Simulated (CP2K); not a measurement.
# W (Fm-3m) in CP2K: convergence with rel cutoff ry

Aim: find how far rel cutoff ry must go before the results for W settle, at LDA. This setting moves, with any that are tied to it; all else stays.

All numbers are computed with CP2K 2026.2; they aren't measurements. Logs are shortened: lines on timing, memory, paths and dates and some standing lists are left out, and cuts for length are marked.

### 1 The structure

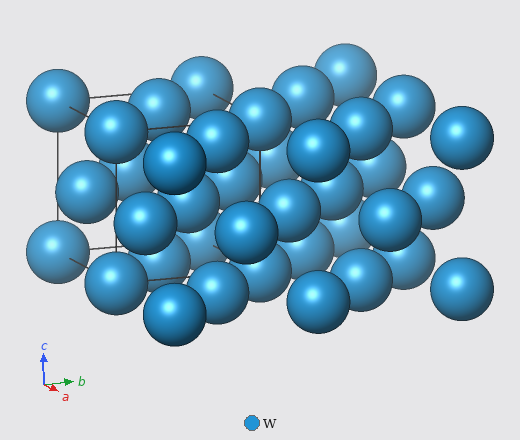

The structure, seen slightly off an axis (tungsten blue).

This isn't the form of W at room conditions, which is bcc.

### 2 With rel cutoff ry 20

File w_converge.inp:

```
&GLOBAL
  PROJECT w_converge
  RUN_TYPE ENERGY_FORCE
  PRINT_LEVEL LOW
&END GLOBAL
&FORCE_EVAL
  METHOD QS
  STRESS_TENSOR ANALYTICAL
  &DFT
    BASIS_SET_FILE_NAME BASIS_MOLOPT
    POTENTIAL_FILE_NAME GTH_POTENTIALS
    &MGRID
      CUTOFF 450
      REL_CUTOFF 20
      NGRIDS 5
    &END MGRID
    &QS
      METHOD GPW
      EPS_DEFAULT 1.0E-9
    &END QS
    &KPOINTS
      SCHEME MONKHORST-PACK 9 9 9
      GAMMA_CENTERED T
      SYMMETRY T
      SYMMETRY_BACKEND SPGLIB
    &END KPOINTS
    &SCF
      SCF_GUESS ATOMIC
      EPS_SCF 1.0E-6
      MAX_SCF 100
      ADDED_MOS 11
      CHOLESKY OFF
      EPS_EIGVAL 1.0E-7
      &DIAGONALIZATION ON
        ALGORITHM STANDARD
      &END DIAGONALIZATION
      &MIXING ON
        METHOD BROYDEN_MIXING
        ALPHA 0.4
        BETA 1.5
        NBUFFER 8
      &END MIXING
      &SMEAR ON
        METHOD FERMI_DIRAC
        ELECTRONIC_TEMPERATURE [K] 1160.452
      &END SMEAR
    &END SCF
    &XC
      &XC_FUNCTIONAL
        &LDA_X
        &END LDA_X
        &LDA_C_PW
        &END LDA_C_PW
      &END XC_FUNCTIONAL
    &END XC
    &PRINT
      &KPOINTS ON
      &END KPOINTS
      &MULLIKEN ON
      &END MULLIKEN
      &MO ON
        ENERGIES T
        OCCUPATION_NUMBERS T
        &EACH
          QS_SCF 0
        &END EACH
        ADD_LAST NUMERIC
      &END MO
    &END PRINT
  &END DFT
  &SUBSYS
    &CELL
      A 2.8708535316 0.0000000000 0.0000000000
      B 1.4354267658 2.4862320889 0.0000000000
      C 1.4354267658 0.8287440296 2.3440420929
      PERIODIC XYZ
    &END CELL
    &COORD
      W   0.0000000000 0.0000000000 0.0000000000
    &END COORD
    &KIND W
      BASIS_SET DZVP-MOLOPT-SR-GTH-q14
      POTENTIAL GTH-PADE-q14
    &END KIND
    &PRINT
      &ATOMIC_COORDINATES ON
      &END ATOMIC_COORDINATES
      &CELL ON
      &END CELL
    &END PRINT
  &END SUBSYS
  &PRINT
    &FORCES ON
    &END FORCES
    &STRESS_TENSOR ON
    &END STRESS_TENSOR
  &END PRINT
&END FORCE_EVAL
```

Potentials or basis: GTH_POTENTIALS W GTH-PADE-q14; DZVP-MOLOPT-SR-GTH basis.

Launch:

```sh
> OMP_NUM_THREADS=1 cp2k.psmp -i w_converge.inp -o w_converge.out
```

Wall time 27 s (1 thread of Intel Xeon Platinum 8488C (Sapphire Rapids), shared host); peak memory 0.27 GiB.

Results:

* Free energy: -1858.7567 eV
* Pressure: -42.9 GPa
* Band gap on the k mesh: none (metal or under the smearing width)

### 3 With rel cutoff ry 30

Changes to w_converge.inp since step 2:

```diff
@@ -13,3 +13,3 @@
       CUTOFF 450
-      REL_CUTOFF 20
+      REL_CUTOFF 30
       NGRIDS 5
```

Potentials or basis: GTH_POTENTIALS W GTH-PADE-q14; DZVP-MOLOPT-SR-GTH basis.

Launch:

```sh
> OMP_NUM_THREADS=1 cp2k.psmp -i w_converge.inp -o w_converge.out
```

Wall time 29 s (1 thread of Intel Xeon Platinum 8488C (Sapphire Rapids), shared host); peak memory 0.27 GiB.

Results:

- Free energy: -1858.7596 eV
- Pressure: -42.7 GPa
- Band gap on the k mesh: none (metal or under the smearing width)

### 4 With rel cutoff ry 40

Changes to w_converge.inp since step 3:

```diff
@@ -13,3 +13,3 @@
       CUTOFF 450
-      REL_CUTOFF 30
+      REL_CUTOFF 40
       NGRIDS 5
```

Launch:

```sh
> OMP_NUM_THREADS=1 cp2k.psmp -i w_converge.inp -o w_converge.out
```

Wall time 32 s (1 thread of Intel Xeon Platinum 8488C (Sapphire Rapids), shared host); peak memory 0.27 GiB.

What came out:

```
Free energy            : -1858.7597 eV
Pressure               : -42.7 GPa
Band gap on the k mesh : none (metal or under the smearing width)
```

### 5 With rel cutoff ry 50

Changes to w_converge.inp since step 4:

```diff
@@ -13,3 +13,3 @@
       CUTOFF 450
-      REL_CUTOFF 40
+      REL_CUTOFF 50
       NGRIDS 5
```

Launch:

```sh
> OMP_NUM_THREADS=1 cp2k.psmp -i w_converge.inp -o w_converge.out
```

It took 36 s on 1 thread of Intel Xeon Platinum 8488C (Sapphire Rapids), shared host; peak memory 0.27 GiB.

Results:

```
Free energy            : -1858.7597 eV
Pressure               : -42.7 GPa
Band gap on the k mesh : none (metal or under the smearing width)
```

### 6 With rel cutoff ry 60

Changes to w_converge.inp since step 5:

```diff
@@ -13,3 +13,3 @@
       CUTOFF 450
-      REL_CUTOFF 50
+      REL_CUTOFF 60
       NGRIDS 5
```

Potentials or basis: GTH_POTENTIALS W GTH-PADE-q14; DZVP-MOLOPT-SR-GTH basis.

Launch:

```sh
> OMP_NUM_THREADS=1 cp2k.psmp -i w_converge.inp -o w_converge.out
```

It took 44 s on 1 thread of Intel Xeon Platinum 8488C (Sapphire Rapids), shared host; peak memory 0.27 GiB.

Results (log left out):

```yaml
Free_energy: -1858.7597 eV
Pressure: -42.7 GPa
Band_gap_on_the_k_mesh: none (metal or under the smearing width)
```

### 7 With rel cutoff ry 80

Changes to w_converge.inp since step 6:

```diff
@@ -13,3 +13,3 @@
       CUTOFF 450
-      REL_CUTOFF 60
+      REL_CUTOFF 80
       NGRIDS 5
```

Launch:

```sh
> OMP_NUM_THREADS=1 cp2k.psmp -i w_converge.inp -o w_converge.out
```

It took 46 s on 1 thread of Intel Xeon Platinum 8488C (Sapphire Rapids), shared host; peak memory 0.27 GiB.

Results (log left out):

* Free energy: -1858.7597 eV
* Pressure: -42.7 GPa
* Band gap on the k mesh: none (metal or under the smearing width)

### 8 With rel cutoff ry 100

Changes to w_converge.inp since step 7:

```diff
@@ -13,3 +13,3 @@
       CUTOFF 450
-      REL_CUTOFF 80
+      REL_CUTOFF 100
       NGRIDS 5
```

Potentials or basis: GTH_POTENTIALS W GTH-PADE-q14; DZVP-MOLOPT-SR-GTH basis.

Launch:

```sh
> OMP_NUM_THREADS=1 cp2k.psmp -i w_converge.inp -o w_converge.out
```

w_converge.out:

```text

 CP2K| version string:                                       CP2K version 2026.2
 CP2K| Input file name                                            w_converge.inp

 GLOBAL| Force Environment number                                              1
 GLOBAL| Basis set file name                                        BASIS_MOLOPT
 GLOBAL| Potential file name                                      GTH_POTENTIALS
 GLOBAL| MM Potential file name                                     MM_POTENTIAL
 GLOBAL| Coordinate file name                                      __STD_INPUT__
 GLOBAL| Method name                                                        CP2K
 GLOBAL| Project name                                                 w_converge
 GLOBAL| Run type                                                   ENERGY_FORCE
 GLOBAL| FFT library                                                       FFTW3
[... 6 lines left out ...]
 GLOBAL| Total number of message passing processes                             1
 GLOBAL| Number of threads for this process                                    1
 GLOBAL| CPU model name                          Intel(R) Xeon(R) Platinum 8488C

 CELL| Volume [angstrom^3]:                                            16.730854
 CELL| Vector a [angstrom]:       2.871     0.000     0.000   |a| =     2.870854
 CELL| Vector b [angstrom]:       1.435     2.486     0.000   |b| =     2.870854
 CELL| Vector c [angstrom]:       1.435     0.829     2.344   |c| =     2.870854
 CELL| Angle (b,c), alpha [degree]:                                    60.000000
 CELL| Angle (a,c), beta  [degree]:                                    60.000000
 CELL| Angle (a,b), gamma [degree]:                                    60.000000
 CELL| Numerically orthorhombic:                                              NO
 CELL| Periodicity                                                           XYZ

 CELL_REF| Volume [angstrom^3]:                                        16.730854
 CELL_REF| Vector a [angstrom     2.871     0.000     0.000   |a| =     2.870854
 CELL_REF| Vector b [angstrom     1.435     2.486     0.000   |b| =     2.870854
 CELL_REF| Vector c [angstrom     1.435     0.829     2.344   |c| =     2.870854
 CELL_REF| Angle (b,c), alpha [degree]:                                60.000000
[... 142 lines left out ...]
  Electronic entropic energy:                                  -0.00144460087331
  Fermi energy:                                                 0.54682489697949

  Total energy:                                               -68.30816400357288
  Total energy (extrapolated to T->0):                        -68.30744170313623

 MO| EIGENVALUES AND OCCUPATION NUMBERS FOR K POINT 1
 MO|
 MO|  Index      Eigenvalue [a.u.]        Eigenvalue [eV]             Occupation
 MO|      1              -2.211794             -60.185969               2.000000
 MO|      2              -0.835559             -22.736726               2.000000
 MO|      3              -0.797929             -21.712761               2.000000
 MO|      4              -0.797929             -21.712760               2.000000
 MO|      5               0.326261               8.878001               2.000000
 MO|      6               0.518278              14.103050               1.999154
[... 322 lines left out ...]
 MO|     17               1.870162              50.889698               0.000000
 MO|     18               1.993114              54.235378               0.000000
 MO| Sum:                                                              13.960418
 MO| E(Fermi):            0.546825 a.u.         14.879862 eV

 [... the levels of further k-points ...]

 !-----------------------------------------------------------------------------!
                     Mulliken Population Analysis

 #  Atom  Element  Kind  Atomic population                           Net charge
       1     W        1         14.000000                              0.000000
 # Total charge                             14.000000                  0.000000

 !-----------------------------------------------------------------------------!

 ENERGY| Total FORCE_EVAL ( QS ) energy [hartree]            -68.308164122679557

 FORCES| Atomic forces [hartree/bohr]
 FORCES|   Atom     x               y               z               |f|
 FORCES|      1  2.38261066E-14  1.63653375E-14  4.04022313E-14   4.96774388E-14
 FORCES| Sum     2.38261066E-14  1.63653375E-14  4.04022313E-14
 FORCES| Total atomic force                                       4.96774388E-14

 STRESS| Analytical stress tensor [bar]
 STRESS|                        x                   y                   z
 STRESS|      x       -4.27225550925E+05   5.66031129542E-03   9.91217031967E-04
 STRESS|      y        5.66031129542E-03  -4.27225780940E+05  -1.11121911279E-01
 STRESS|      z        9.91217031967E-04  -1.11121911279E-01  -4.27225561293E+05
 STRESS| 1/3 Trace                                            -4.27225631052E+05
 STRESS| Determinant                                          -7.79779654789E+16

 STRESS| Eigenvectors and eigenvalues of the analytical stress tensor [bar]
 STRESS|                        1                   2                   3
 STRESS| Eigenvalues  -4.27225827465E+05  -4.27225550856E+05  -4.27225514837E+05
 STRESS|      x          -0.020264776076      0.999175516644     -0.035179906051
 STRESS|      y           0.922593493889      0.005130102463     -0.385739454921
 STRESS|      z           0.385240942638      0.040273676115      0.921936791286
```

Run time: 50 s. Hardware: 1 thread of Intel Xeon Platinum 8488C (Sapphire Rapids), shared host; peak memory 0.27 GiB.

Results:

* Free energy: -1858.7597 eV
* Pressure: -42.7 GPa
* Band gap on the k mesh: none (metal or under the smearing width)

### 9 Result

```tsv
rel cutoff ry	energy less the tightest run, at zero smearing (meV/atom)	pressure (GPa)	SCF cycles	CPU time (s)	peak memory (GiB)
20	2.96	-42.88	10	27	0.27
30	0.05	-42.73	10	29	0.27
40	0.00	-42.72	10	32	0.27
50	0.00	-42.72	10	36	0.27
60	0.00	-42.72	10	44	0.27
80	0.00	-42.72	10	45	0.27
100	0.00	-42.72	10	50	0.27
```

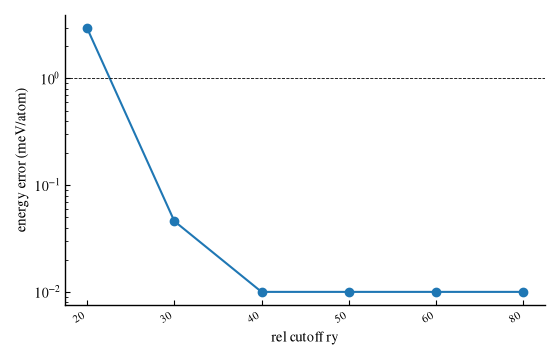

Size of the energy error against the tightest run, which is left out; errors under 0.01 meV/atom are drawn at 0.01, and the dashed line marks 1 meV/atom.

Against the tightest run, the energy stays within 1 meV/atom from 30 on; the pressure stays within 0.1 GPa from 30 on. The tightest run that finished is the yardstick and may itself not be fully converged.

Caveats: a pressure of tens of GPa on the cell as given is suspect, and the run, the potentials or the cell itself is likely at fault; the basis of atomic orbitals isn't converged, which shifts pressures, moduli and gaps.
